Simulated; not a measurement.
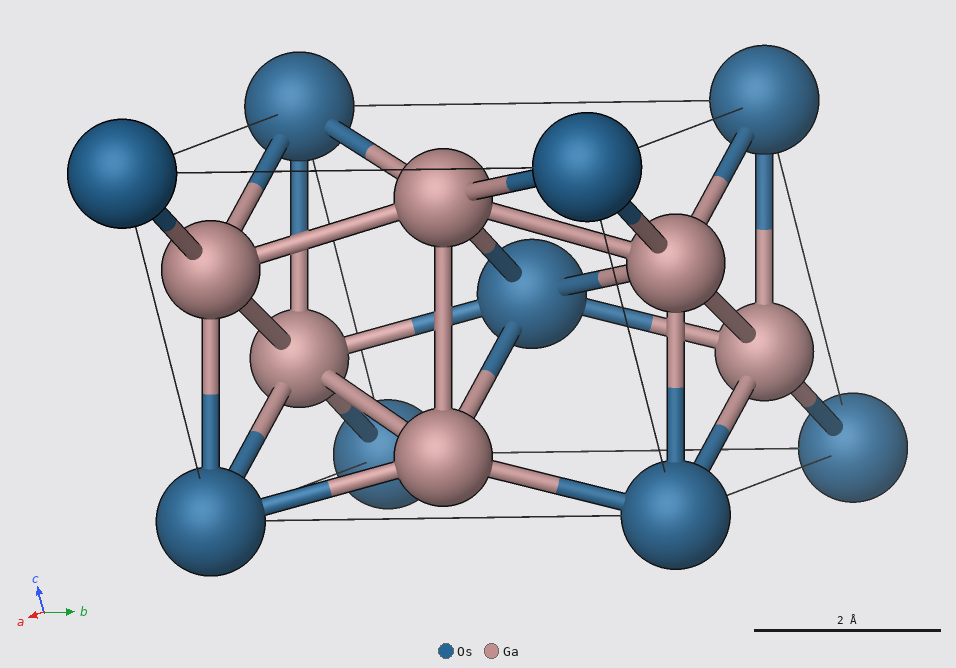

Ball-and-stick drawing of the structure, looking slightly off an axis. Atoms at the boundary of the simulation cell (the box) are drawn once for each face, edge or corner they touch.

```xyz
6
Lattice="0.0000 4.7885 0.0000 0.0000 -2.3943 4.4183 4.1632 2.3943 0.0000" Properties=species:S:1:pos:R:3 pbc="T T T"
Os    0.0000    0.0000    0.0000
Os    2.0816    1.1971    2.2091
Ga    2.7477    4.7885    0.0000
Ga    1.4155    2.3943    0.0000
Ga    3.4971    3.5914    2.2091
Ga    0.6661    3.5914    2.2091
```

The calculation: DFT, PAW plane waves, r2SCAN, with 500 eV cutoff, an 8×8×8 sampling of the Brillouin zone, Gaussian smearing of 0.082 eV, no spin polarisation.

> What net charge does each kind of atom have (Bader)?

Ga +0.44 e; Os -0.87 e.

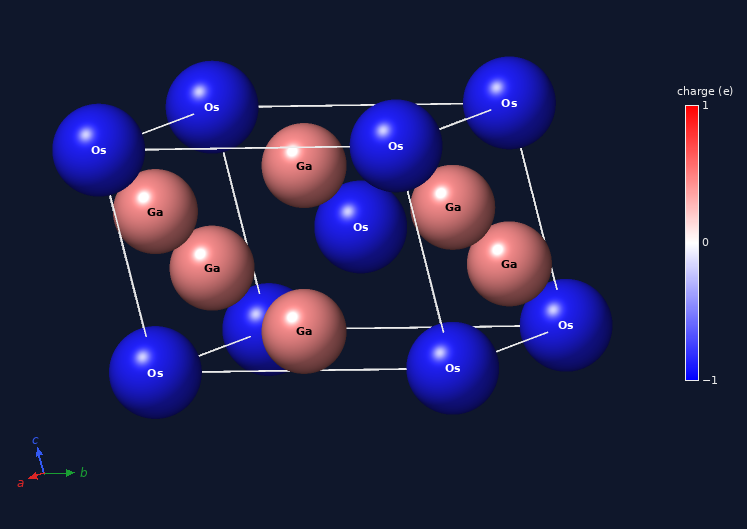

The atoms coloured by those charges.

Shown is a structure as deposited in the Crystallography Open Database, scaled to 103.1 % of the listed volume, as it stood before any relaxation. The program was used for an electronic-structure calculation on it.

At this level of theory the cell isn't at rest (stretched, at -7 GPa), so its distances can differ from those at equilibrium, the more so the softer the solid.

Timing: the run behind this (6 atoms in its input) took 2.6 min (wall time) on one thread of Arm Neoverse V1, with a peak memory of 0.81 GiB. Command: `dft run input.yaml --threads 1 --pin off --max-ram 2560MiB --backend cpu --events-out ev --progress --plain --runs-dir out`. The host was shared, and the program was a development build.
